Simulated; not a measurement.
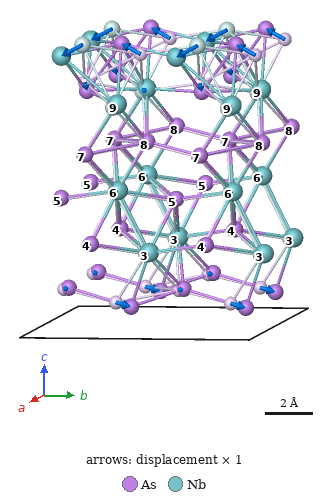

A relaxation of a slab of composition NbAs2 (cut from the C2/m phase). The starting structure is drawn faded, the final one solid; blue arrows show the displacements, at their true length.

A ball-and-stick model of the 2 × 2 repeat of the cell, outlined in the plane, without the vacuum, seen slightly off an axis.

Case: (0 0 1) slab, atoms relaxed. The slab is the (0 0 1) face of NbAs2.

Method: DFT PBEsol, scalar-relativistic, plane waves, PAW. Set-up: plane-wave cutoff 420 eV; k-point mesh 11 × 8 × 1; occupations gaussian; smearing width 0.1 eV; no spin polarisation; dipole correction; atoms relaxed in a fixed cell; force threshold 0.02 eV/Å; at most 60 steps.

Describe the change and its energy.

Answer. The largest move relative to the structure's centre is that of a Nb atom, 1.14 Å at 59° to the normal (−c side). Largest moves by element: Nb 1.14 Å, As 0.97 Å. The cell stays as it was. Near-neighbour distances that change, for instance: Nb–Nb 4.504 → 3.280 Å, As–As 3.044 → 4.143 Å, As–As 2.450 → 2.966 Å, As–As 3.359 → 3.003 Å. Among the angles between lasting bonds that change: Nb–Nb–As 105.9° → 152.2°, As–Nb–As 68.1° → 107.6°, Nb–As–Nb 111.9° → 73.5°. Over 11 accepted moves (13 points after the start) the energy falls by 1.071 eV per cell of the calculation. The largest force component goes from 1.4 to 0.017 eV/Å. The line search rejected the trial step at point 9 of the run, counted from 0. 1 step only repeated the SCF at the same geometry. Cost: 33 min on 1 thread of Intel(R) Xeon(R) 6975P-C (Granite Rapids), with other jobs on the host, peak memory 1.6 GiB.
